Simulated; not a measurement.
# Energy of AlN along a shift of atoms along one path

System: AlN (R3m, 2 atoms in the cell).
Method: DFT r2SCAN, scalar-relativistic, plane waves, PAW, no spin polarisation.

The 7 runs differ only in the geometry, by a shift of atoms along one path in a fixed cell. The shift s is measured from run 4: Al1 moves along the Cartesian direction (0.58, 0.58, 0.58). The structure derives from a Materials Project entry.

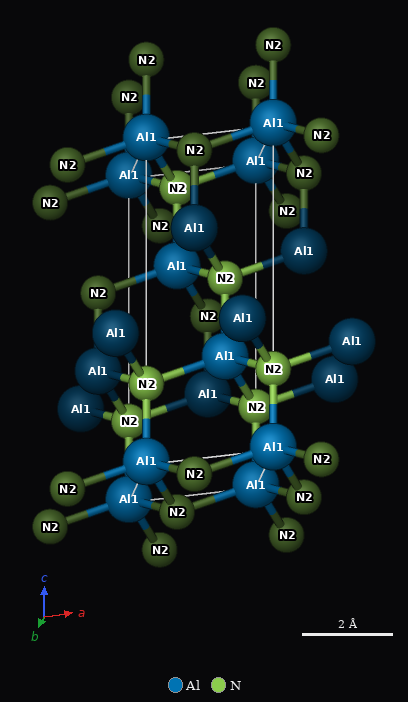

Figure 1. The structure of run 4 (ball-and-stick view of the cell 3 times as large as that of the calculation, set on its symmetry axes, seen at an oblique angle; neighbours outside the cell are drawn fainter; atoms are numbered from 1 in the order of the input).

## Input of run 4
```yaml
crystal:
  lattice:
    - [0.0, 2.1839935596, 2.1839935596]
    - [2.1839935596, 0.0, 2.1839935596]
    - [2.1839935596, 2.1839935596, 0.0]
  atoms:
    - { symbol: Al, position: [-0.0099133237, -0.0099133237, -0.0099133237] }
    - { symbol: "N", position: [0.75, 0.75, 0.75] }
basis:
  ecutwfc: 500
kpoints:
  mp_grid: { grid: [10, 10, 10] }
hamiltonian:
  xc: r2scan
scf:
  occupations: { method: gaussian, width: 0.05 }
output:
  forces: true
  stress: true
  eigenvalues: true
```

Command:
```bash
dft run input.yaml --threads 1 --pin off --max-ram 2560MiB --backend cpu --events-out ev --progress --plain --runs-dir out
```

Lattice vectors (Å) and fractional positions of run 4:
```
   0.000000    2.183994    2.183994
   2.183994    0.000000    2.183994
   2.183994    2.183994    0.000000
Al -0.009913 -0.009913 -0.009913
N   0.750000  0.750000  0.750000
```

Run 5 differs from it as follows:
```diff
-    - { symbol: Al, position: [-0.0099133237, -0.0099133237, -0.0099133237] }
+    - { symbol: Al, position: [0.0099133237, 0.0099133237, 0.0099133237] }
```

## Results, with one run withheld

| run | shift s of Al1 (Å) | free energy per atom, from the lowest run given (meV) | pressure (GPa) | gap on the mesh (eV) | force along the path (eV/Å) |
| --- | --- | --- | --- | --- | --- |
| 1 | −0.1875 | 371.51 | 13.19 | 3.62 | 7.371 |
| 2 | −0.1500 | 248.82 | 9.24 | 3.65 | 5.758 |
| 3 | −0.0750 | 83.32 | 3.83 | 3.73 | 3.202 |
| 4 | 0.0000 | 0.00 | 1.06 | 3.83 | 1.341 |
| 5 | 0.1500 | ? | ? | ? | ? |
| 6 | 0.2250 | 42.76 | 2.49 | 3.48 | −1.560 |
| 7 | 0.3000 | 108.82 | 4.66 | 3.27 | −1.924 |

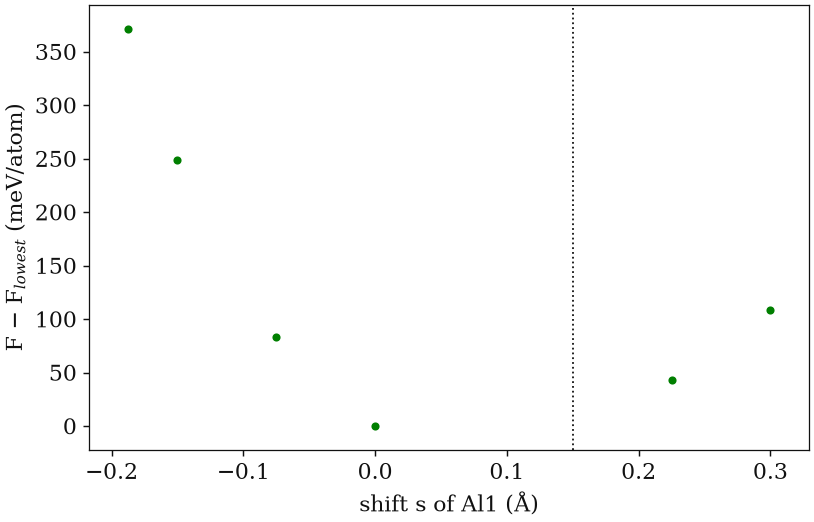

Figure 2. Free energy per atom of the runs given; the dotted line marks run 5.

Fit the runs given and predict run 5.

A cubic polynomial in the coordinate, fitted to the 6 runs given, misses them by at most 2.70 meV per atom. With x = s − 0.0187, it reads F = −14.112 − 510.78 x + 5197.4 x² − 6535.2 x³ (meV per atom). At run 5 it gives −6.37 meV per atom, and the run itself gives −5.00. The slope of the fit gives a force −dF/ds of −1.032 eV/Å along the path (summed over the atoms that move), and the printed forces give −0.939 eV/Å. The fit has its minimum at s = 0.0735 Å. The gap on the mesh lies between 3.27 eV (run 7) and 3.83 eV (run 4); run 5 has 3.71 eV. These are gaps of this functional on this mesh, which can miss the band edges; they aren't the measured gap.

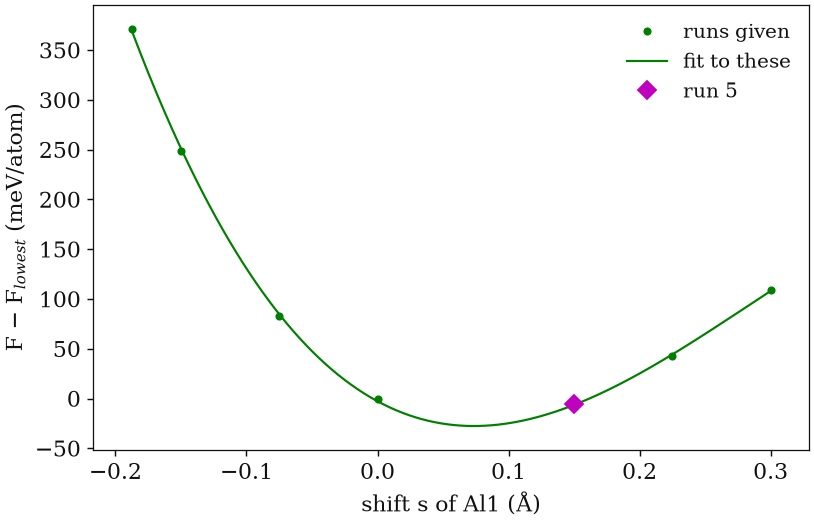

Figure 3. The fit and the withheld run.

## Output, shortened to warnings, some set-up lines, iterations and results (run 5)
```
Basis set: ecut = 500 eV, 531 PW (Γ), exchange–correlation on 96×96×96 points (64 copies of the dense FFT grid, shifted against one another)
Symmetry: 6 space group operations
k-points: 116 of 1000 (time reversal used)
Initial density: superposition of atomic densities (neutral atoms: chi_scale 0, normalization atom), corrected by the library's trained network
[...]
SCF iter   1: F=—  HF=-928.329510 eV  |F-HF|=—  |Δ(HF+E_count)|=         —  Δρ=6.96e-3  dr2=1.09e-2  dr2_τ=1.57e-1  ethr=1.77e-3  ⟨swp⟩=4.8  Hψ=6886  notcnv=0
SCF iter   2: F=—  HF=-928.399942 eV  |F-HF|=—  |Δ(HF+E_count)|=   7.04e-2  Δρ=4.60e-3  dr2=1.92e-3  dr2_τ=2.04e-4  ethr=1.36e-4  ⟨swp⟩=2.1  Hψ=2802  notcnv=0
SCF iter   3: F=—  HF=-928.399758 eV  |F-HF|=—  |Δ(HF+E_count)|=   1.84e-4  Δρ=1.06e-3  dr2=1.55e-4  dr2_τ=3.63e-5  ethr=2.41e-5  ⟨swp⟩=1.1  Hψ=937  notcnv=0
SCF iter   4: F=—  HF=-928.399735 eV  |F-HF|=—  |Δ(HF+E_count)|=   2.30e-5  Δρ=2.14e-4  dr2=1.04e-5  dr2_τ=5.79e-7  ethr=1.94e-6  ⟨swp⟩=2.1  Hψ=1398  notcnv=0
SCF iter   5: F=—  HF=-928.399732 eV  |F-HF|=—  |Δ(HF+E_count)|=   2.55e-6  Δρ=4.68e-5  dr2=5.25e-7  dr2_τ=4.24e-8  ethr=1.30e-7  ⟨swp⟩=2.6  Hψ=1346  notcnv=0
SCF iter   6: F=-928.399732 eV  HF=-928.399732 eV  |F-HF|=2.75e-8  |Δ(HF+E_count)|=   2.41e-8  Δρ=1.62e-5  dr2=6.41e-8  dr2_τ=1.12e-9  ethr=1.25e-9  ⟨swp⟩=5.0  Hψ=4660  …
SCF 1 converged in 6 iterations: F = -928.399732 eV  dr2 = 6.41e-8
SCF converged after 6 iterations
Free energy (F): -928.399732 eV
Harris-Foulkes:  -928.399732 eV  (|F-HF|=2.75e-8)
Internal energy: -928.399732 eV  (E = F + TS)
E sigma→0 (E₀):  -928.399732 eV
Fermi energy:    8.790544 eV
--- Per-component energies (eV) ---
  E_band       = 11.479526
  E_kinetic    = 160.578507
  E_local      = -223.665684  (includes V_loc(G=0)·N_el)
  E_nonlocal   = 54.368344
  E_hartree    = 78.252404
  E_xc         = -98.851984
  E_vxc        = -119.145673  (∫ρ·V_xc dr)
  E_paw        = -602.495727  (= ΣΔE_a)
  E_vpaw       = -23.551702  (= ΣTr[D̂ρ^β])
  E_aug_tail   = 0.000016  (compensation charges beyond the density's cutoff)
  E_vtau       = 6.394858  (kinetic-family band-sum trace: ∫τ·v_τ [+ j·A + Jᵃ·Aᵃ] dr)
  E_ewald      = -296.495936
  E_core_change = -0.089673  (= ΣΔE_core)
  E_smearing   = -0.000000  (= −TS)
  E_closure    = -0.000000  (closes the sum)
  Σ components = -928.399732   (vs F -928.399732, Δ=0.00e0)
--- Forces (eV/Å), atoms counted from 1 ---
  atom   1  Al    -0.54234414    -0.54234414    -0.54234414
  atom   2  N      0.54234159     0.54234159     0.54234159
  max |Σ_I F_I| component: 2.55e-6 eV/Å
--- Stress (GPa, compression-positive) ---
        0.890537      -2.386326      -2.386326
       -2.386326       0.890537      -2.386326
       -2.386326      -2.386326       0.890537
  P = ⅓ Tr σ = 0.8905 GPa (8.905 kbar)
```

Run times: 7 timed runs behind this (r2SCAN single point; inputs of 2 atoms) took 14 to 18 s of wall time each (median 15 s), on one thread of AMD EPYC (Zen 3). The hosts were shared, and the program was a development build.
